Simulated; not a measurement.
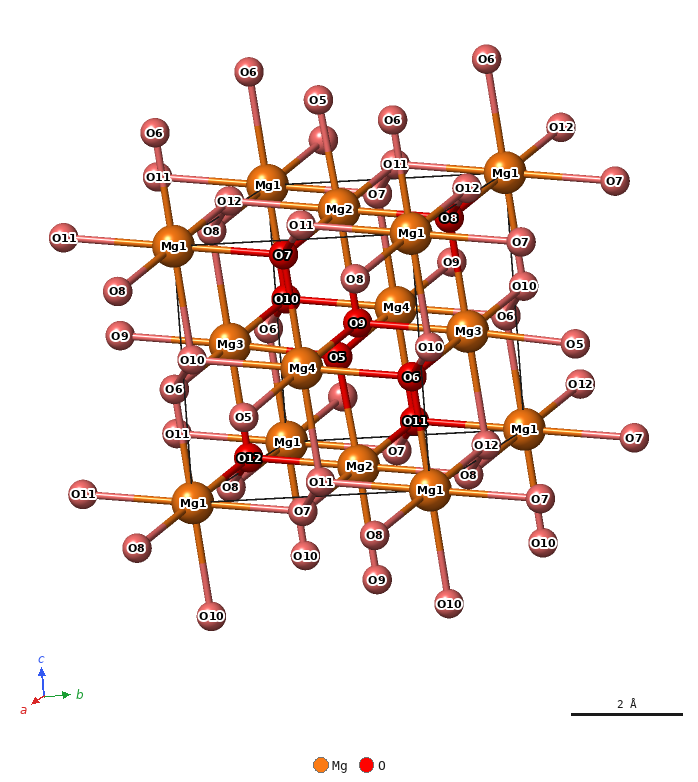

Figure 1. The input geometry of the first run (ball-and-stick view of the cell of the calculation, seen slightly off an axis; neighbours outside the cell are drawn fainter; atoms are numbered from 1 in the order of the input). An atom can appear more than once, as a periodic image.

# MgO2: a failed or faulty run and its cure

System: MgO2 (12 atoms in the cell).
Method of the first run: DFT, scan0x, plane waves, PAW.

The structure derives from a Materials Project entry. Text and figures count atoms from 1; the logs count them from 0 in places.

**Input file, the first run**
```yaml
crystal:
  lattice:
    - [-3.209522032, -1.8530184092, 3.4939788749]
    - [3.209522032, -1.8530184092, 3.4939788749]
    - [0.0, 3.7060368183, 3.4939788749]
  atoms:
    - { symbol: Mg, position: [0.0, 0.0, 0.0] }
    - { symbol: Mg, position: [0.5, 0.5, 0.0] }
    - { symbol: Mg, position: [0.5, 0.0, 0.5] }
    - { symbol: Mg, position: [0.0, 0.5, 0.5] }
    - { symbol: O, position: [0.4097055565, 0.4097055565, 0.4097055565] }
    - { symbol: O, position: [0.928786, 0.928786, 0.428786] }
    - { symbol: O, position: [0.928786, 0.428786, 0.928786] }
    - { symbol: O, position: [0.428786, 0.928786, 0.928786] }
    - { symbol: O, position: [0.571214, 0.571214, 0.571214] }
    - { symbol: O, position: [0.071214, 0.071214, 0.571214] }
    - { symbol: O, position: [0.071214, 0.571214, 0.071214] }
    - { symbol: O, position: [0.571214, 0.071214, 0.071214] }
basis:
  ecutwfc: 420
kpoints:
  mp_grid: { grid: [6, 6, 6] }
hamiltonian:
  xc: scan0x
scf:
  occupations: { method: gaussian, width: 0.05 }
  max_iter: 50
output:
  forces: true
  eigenvalues: true
  stress: true
```

Launched with:
```bash
dft run input.yaml --threads 2 --pin off --max-ram 5120MiB --backend cpu --events-out ev --progress --plain --runs-dir out
```

Hardware: 2 threads of Intel Xeon @ 2.50GHz (Skylake/Cascade Lake), 189 GiB of memory available, shared host.

**Output (the first run)**
```
Error: YAML parse error: error: line 24 column 7: hamiltonian.xc: unknown variant `scan0x`, expected one of `lda`, `lda-pw`, `pw92`, `pbe`, `pbesol`, `rpbe`, `revpbe`, `blyp`, `pbe0`, `revpbe0`, `b3lyp`, `b3lyp5`, `hse06`, `wpbeh`, `hiss`, `lc_wpbe`, `cam_b3lyp`, `hf`, `r2scan`, `r2scanh`, `r2scan0`, `r2scan50`
  --> <input>:24:7
   |
22 |   mp_grid: { grid: [6, 6, 6] }
23 | hamiltonian:
24 |   xc: scan0x
   |       ^ hamiltonian.xc: unknown variant `scan0x`, expected one of `lda`, `lda-pw`, `pw92`, `pbe`, `pbesol`, `rpbe`, `revpbe`, `blyp`, `pbe0`, `revpbe0`, `b3lyp`, `b3lyp5`, `hse06`, `wpbeh`, `hiss`, `lc_wpbe`, `cam_b3lyp`, `hf`, `r2scan`, `r2scanh`, `r2scan0`, `r2scan50`
25 | scf:
26 |   occupations: { method: gaussian, width: 0.05 }
   |
```

**What went wrong, and how is the input to be mended?**

This input holds a deliberate fault: an unknown functional (`hamiltonian.xc`). The program refused the input: “YAML parse error: error: line 24 column 7: hamiltonian.xc: unknown variant `scan0x`, expected one of `lda`, `lda-pw`, `pw92`, `pbe`, `pbesol`, `rpbe`, `revpbe`, `blyp`, `pbe0`, `revpbe0`, `b3lyp`, `b3lyp5`, `hse06`, `wpbeh`, `hiss`, `lc_wpbe`, `cam_b3lyp`, `hf`, `r2scan`, `r2scanh`, `r2scan0`, `r2scan50` …”

A run of the same system that converges differs from this input as follows (lines with − go, lines with + come):
```diff
-  xc: scan0x
+  xc: pbesol
-  max_iter: 50
```

**Output, shortened to warnings, some set-up lines, iterations and results (the second run)**
```
Basis set: ecut = 420 eV, 2483 PW (Γ), exchange–correlation on 72×72×72 points (8 copies of the dense FFT grid, shifted against one another)
Symmetry: 6 space group operations
k-points: 32 of 216 (time reversal used)
Initial density: superposition of atomic densities (neutral atoms: chi_scale 0, normalization atom), corrected by the library's trained network
[...]
SCF iter   1: F=—  HF=-12134.230519 eV  |F-HF|=—  |Δ(HF+E_count)|=         —  Δρ=1.38e-2  dr2=2.12e-1  ethr=1.77e-3  ⟨swp⟩=5.9  Hψ=7048  notcnv=0  defer=38
SCF iter   2: F=—  HF=-12134.167736 eV  |F-HF|=—  |Δ(HF+E_count)|=   6.28e-2  Δρ=3.20e-3  dr2=1.03e-2  ethr=2.41e-4  ⟨swp⟩=2.0  Hψ=2886  notcnv=0  defer=237
SCF iter   3: F=—  HF=-12134.166078 eV  |F-HF|=—  |Δ(HF+E_count)|=   1.66e-3  Δρ=1.47e-3  dr2=1.84e-3  ethr=1.17e-5  ⟨swp⟩=2.0  Hψ=2212  notcnv=0  defer=77
SCF iter   4: F=—  HF=-12134.166053 eV  |F-HF|=—  |Δ(HF+E_count)|=   2.48e-5  Δρ=7.12e-4  dr2=4.90e-4  ethr=2.09e-6  ⟨swp⟩=2.1  Hψ=2270  notcnv=0  defer=77
SCF iter   5: F=—  HF=-12134.165980 eV  |F-HF|=—  |Δ(HF+E_count)|=   7.35e-5  Δρ=2.50e-4  dr2=7.22e-5  ethr=5.57e-7  ⟨swp⟩=2.0  Hψ=2350  notcnv=0  defer=77
SCF iter   6: F=—  HF=-12134.166375 eV  |F-HF|=—  |Δ(HF+E_count)|=   3.95e-4  Δρ=1.06e-4  dr2=1.29e-5  ethr=8.21e-8  ⟨swp⟩=2.0  Hψ=2387  notcnv=0  defer=77
SCF iter   7: F=—  HF=-12134.166375 eV  |F-HF|=—  |Δ(HF+E_count)|=   3.44e-8  Δρ=3.20e-5  dr2=1.33e-6  ethr=1.46e-8  ⟨swp⟩=2.2  Hψ=2197  notcnv=0  defer=77
SCF iter   8: F=—  HF=-12134.166375 eV  |F-HF|=—  |Δ(HF+E_count)|=   3.22e-7  Δρ=8.46e-6  dr2=1.11e-7  ethr=1.51e-9  ⟨swp⟩=2.0  Hψ=2318  notcnv=0  defer=77
SCF iter   9: F=-12134.166375 eV  HF=-12134.166375 eV  |F-HF|=4.69e-8  |Δ(HF+E_count)|=   4.59e-8  Δρ=8.27e-6  dr2=6.80e-8  ethr=1.14e-10  ⟨swp⟩=9.2  Hψ=6220  notcnv=0
SCF 1 converged in 9 iterations: F = -12134.166375 eV  dr2 = 6.80e-8
SCF converged after 9 iterations
Free energy (F): -12134.166375 eV
Harris-Foulkes:  -12134.166375 eV  (|F-HF|=4.69e-8)
Internal energy: -12134.166375 eV  (E = F + TS)
E sigma→0 (E₀):  -12134.166375 eV
Fermi energy:    6.789040 eV
--- Per-component energies (eV) ---
  E_band       = -1417.802699
  E_kinetic    = 1696.659105
  E_local      = -8573.323377  (includes V_loc(G=0)·N_el)
  E_nonlocal   = 770.679516
  E_hartree    = 2984.269075
  E_xc         = -697.096093
  E_vxc        = -896.068063  (∫ρ·V_xc dr)
  E_paw        = -2338.025776  (= ΣΔE_a)
  E_vpaw       = -384.306334  (= ΣTr[D̂ρ^β])
  E_aug_tail   = 0.019409  (compensation charges beyond the density's cutoff)
  E_ewald      = -5977.865987
  E_core_change = 0.517752  (= ΣΔE_core)
  E_smearing   = -0.000000  (= −TS)
  E_closure    = -0.000000  (closes the sum)
  Σ components = -12134.166375   (vs F -12134.166375, Δ=0.00e0)
--- Forces (eV/Å), atoms counted from 1 ---
  atom   1  Mg    -0.00000000     0.00000000    -0.00357407
  atom   2  Mg     0.00000000    -0.24931622    -0.20236036
  atom   3  Mg    -0.21591418     0.12465811    -0.20236036
  atom   4  Mg     0.21591418     0.12465811    -0.20236036
  atom   5  O      0.00000000    -0.00000000     3.15876844
  atom   6  O      0.00000000     0.04529252     0.36705178
  atom   7  O      0.03922447    -0.02264626     0.36705178
  atom   8  O     -0.03922447    -0.02264626     0.36705178
  atom   9  O     -0.00000000     0.00000000    -1.93557246
  atom  10  O      0.00000000     0.12205966    -0.57153063
  atom  11  O      0.10570677    -0.06102983    -0.57153063
  atom  12  O     -0.10570677    -0.06102983    -0.57153063
  max |Σ_I F_I| component: 8.96e-4 eV/Å
--- Stress (GPa, compression-positive) ---
       -1.995954       0.000000      -0.000000
        0.000000      -1.995954       0.000000
       -0.000000       0.000000     -10.131502
  P = ⅓ Tr σ = -4.7078 GPa (-47.078 kbar)
```

**The two runs side by side**

| quantity | the first run | the second run |
| --- | --- | --- |
| outcome | refused | converged |
| free energy per atom (eV) | – | −1011.1805 |
| gap on the mesh (eV) | – | 1.25 |
| pressure (GPa) | – | −4.71 |
| volume per atom (Å³) | – | 10.39 |
| largest force (eV/Å) | – | 3.159 |
| SCF iterations | – | 9 |
| irreducible k-points | – | 32 |
| plane waves at Γ | – | 2483 |
